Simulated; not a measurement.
Cu2As: several calculations on one system

**1. Relaxation**

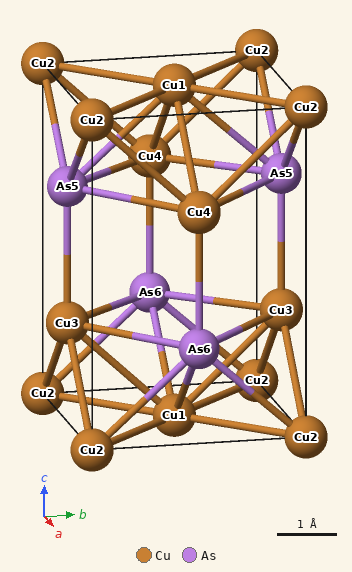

Crystalline Cu2As (set up in P4/nmm), before the relaxation. A ball-and-stick model of the cell of the calculation, seen slightly off an axis.

Level of theory: DFT PBE, scalar-relativistic, plane waves, PAW.

The input:
```yaml
crystal:
  lattice:
    - [3.77356671, 0.0, 0.0]
    - [0.0, 3.77356671, 0.0]
    - [0.0, 0.0, 5.8793784]
  atoms:
    - { symbol: Cu, position: [0.5, 0.5, 0.0] }
    - { symbol: Cu, position: [0.0, 0.0, 0.0] }
    - { symbol: Cu, position: [0.5, 0.0, 0.29995633] }
    - { symbol: Cu, position: [0.0, 0.5, 0.70004367] }
    - { symbol: As, position: [0.5, 0.0, 0.71301044] }
    - { symbol: As, position: [0.0, 0.5, 0.28698956] }
basis:
  ecutwfc: 420
kpoints:
  mp_grid: { grid: [10, 10, 6] }
hamiltonian:
  xc: pbe
scf:
  occupations: { method: gaussian, width: 0.1 }
output:
  forces: true
  stress: true
  eigenvalues: true
relax:
  adjacent_minimum: "off"
  f_tol: 0.005
  max_steps: 80
  cell: { stress_tol: 0.05 }
```

**What does the optimiser find from here?**

The largest moves relative to the cell, 0.009 Å, are those of As5 and As6. As5 goes along −c. By element the largest moves are As 0.009 Å, Cu 0.003 Å. Cell: a = b 3.774 → 3.820 Å (+1.2 %), c 5.879 → 5.937 Å (+1.0 %). Volume +3.5 %. Among the contacts that change: Cu1–As5 2.531 → 2.566 Å, Cu1–Cu2 2.668 → 2.701 Å, Cu3–As6 2.669 → 2.702 Å, Cu1–Cu3 2.583 → 2.609 Å. The space group stays P4/nmm (No. 129). After 3 accepted moves (4 points after the start) the energy has fallen by 38.6 meV per cell of the calculation. The largest force component goes from 0.21 to 0.003 eV/Å. The pressure goes from 4.23 to −0.02 GPa. At 1 point the geometry stayed and the basis and grid were re-selected for the new cell (energy shift of 1.4 meV per cell of the calculation at most each time). The run took of the order of 110 core-seconds on a shared host.

History of the run:

```csv
step,"E − E(0), meV/atom","largest force component, eV/Å","pressure, GPa","volume, Å³/atom",note
0,0.00,0.2119,4.23,13.954,
1,-5.64,0.0732,1.26,14.288,
2,-6.20,0.0082,0.09,14.429,
3,-6.20,0.0032,0.00,14.438,
4,-6.43,0.0030,-0.02,14.438,"same geometry, new basis"
```

After the run, drawn alike:

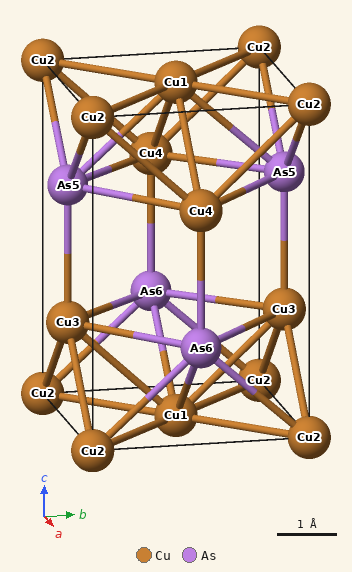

**2. Relaxation**

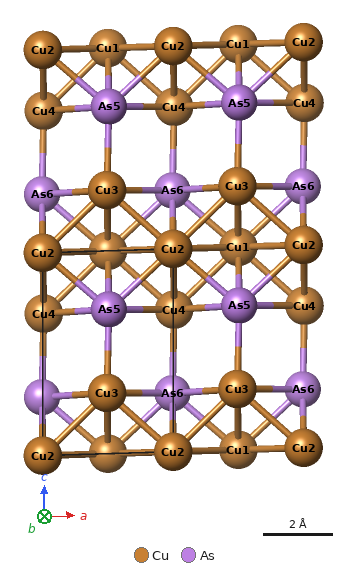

A crystal of Cu2As (set up in P2_1/m), before the relaxation. Style: ball-and-stick. Shown: the cell of the calculation, repeated 2 × 1 × 2 with one cell outlined, along the b axis.

Case: shear of c along a, cell held, atoms relaxed: +3.0 %.

Level of theory: DFT PBE, scalar-relativistic, plane waves, PAW.

The input:
```yaml
crystal:
  lattice:
    - [3.819959879, 0.0, 0.0]
    - [0.0, 3.819959879, 0.0]
    - [0.1781039859, 0.0, 5.9367995309]
  atoms:
    - { symbol: Cu, position: [0.4997851071, 0.5, -2.76344e-05] }
    - { symbol: Cu, position: [0.0002148929, 0.0, 2.76344e-05] }
    - { symbol: Cu, position: [0.492831085, 0.0, 0.2996748167] }
    - { symbol: Cu, position: [0.007168915, 0.5, 0.7003251833] }
    - { symbol: As, position: [0.5061122979, 0.0, 0.7114866054] }
    - { symbol: As, position: [-0.0061122979, 0.5, 0.2885133946] }
basis:
  ecutwfc: 420
kpoints:
  mp_grid: { grid: [10, 10, 6] }
hamiltonian:
  xc: pbe
scf:
  occupations: { method: gaussian, width: 0.1 }
output:
  forces: true
  stress: true
  eigenvalues: true
relax:
  adjacent_minimum: "off"
  f_tol: 0.008
  max_steps: 40
```

What does the optimiser find from here?

The largest moves, 0.032 Å, are those of Cu3 and Cu4. Cu3 goes along −a. Largest moves by element: Cu 0.032 Å, As 0.023 Å. The lattice vectors keep their values. Some distances before and after: Cu1–Cu4 2.592 → 2.617 Å, Cu1–Cu4 (another image) 2.629 → 2.606 Å, Cu1–As6 2.544 → 2.562 Å, Cu1–As6 (another image) 2.587 → 2.571 Å. The energy falls by 1.9 meV per cell of the calculation in 3 geometry steps. Largest force component: 0.044 eV/Å at the start, 0.0023 eV/Å at the end. The run took roughly 3 core-minutes on a shared host.

**3. Series**

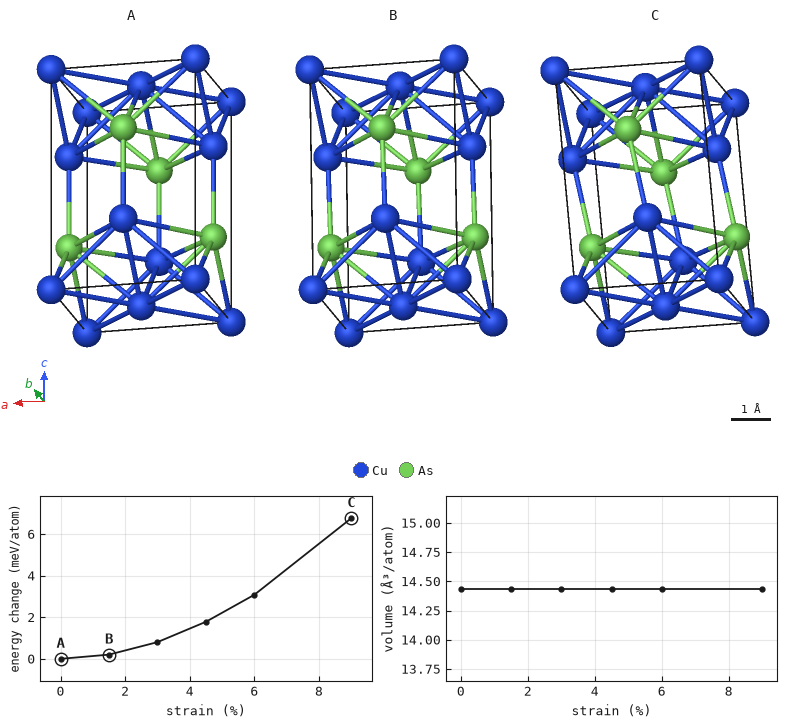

Members of a series of calculations on solid Cu$_{2}$As (set up in P4/nmm), marked on the first curve. The picture is a ball-and-stick view of the cell of the calculation, seen from a free direction.

The calculation used DFT PBE, scalar-relativistic, plane waves, PAW. Set-up: plane-wave cutoff 420 eV; k-point mesh 10 × 10 × 6; occupations gaussian; smearing width 0.1 eV; no spin polarisation.

### Which kind of strain is it, and how does the structure respond?

Shear of c along a, cell held, atoms relaxed. A (strain 0.0 %): energy change 0.0 meV/atom, volume 14.44 Å³ per atom. B (strain 1.5 %): energy change 0.2 meV/atom, volume 14.44 Å³ per atom. C (strain 9.0 %): energy change 6.8 meV/atom, volume 14.44 Å³ per atom. The rest compares A with C. The drawn cell changes at constant volume: a = b unchanged at 3.820 Å, c 5.937 → 5.961 Å (+0.4 %), β 90.0° → 84.9°. Near-neighbour distances before and after: As–Cu 2.566 → 2.556 to 2.594 Å, Cu–Cu 2.609 → 2.613 to 2.633 Å, As–Cu 2.446 → 2.468 Å.
